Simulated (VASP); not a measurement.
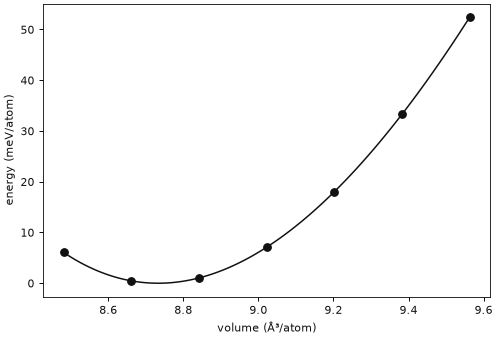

The plot gives the computed energy against volume for CrO₂, space group Fm-3m (No. 225).

Structure:
```
Cr O
1.0
     0.00000    2.38307    2.38307
     2.38307    0.00000    2.38307
     2.38307    2.38307    0.00000
Cr O
1 2
Direct
  0.00000 0.00000 0.00000
  0.25000 0.25000 0.25000
  0.75000 0.75000 0.75000
```

Method: plane-wave DFT, collinear spins; energies at scaled volumes of the given cell, shape and fractions fixed, counted from the fit's minimum, third-order Birch-Murnaghan fit (VASP 6.6.1). Level: PBE, collinear spin.

k mesh 10×10×10; occupations Fermi–Dirac; smearing width 0.05 eV; potentials VASP PAW PBE potentials, recommended; wave cutoff 520 eV.

Question: What equilibrium volume and bulk modulus follow from the curve?

Answer: A third-order Birch–Murnaghan fit gives V0 = 8.73 Å³/atom, B0 = 253 GPa and B′ = 4.7.

Wall-clock times with 3 atoms in the input: PBE single point, 58 s; PBE equation of state (7 runs), 59 s to 7.4 min each. They ran on one MPI rank of AMD EPYC 9R45 (Zen 5). The times give a sense of scale, and aren't a controlled comparison. The hosts were shared with other jobs.
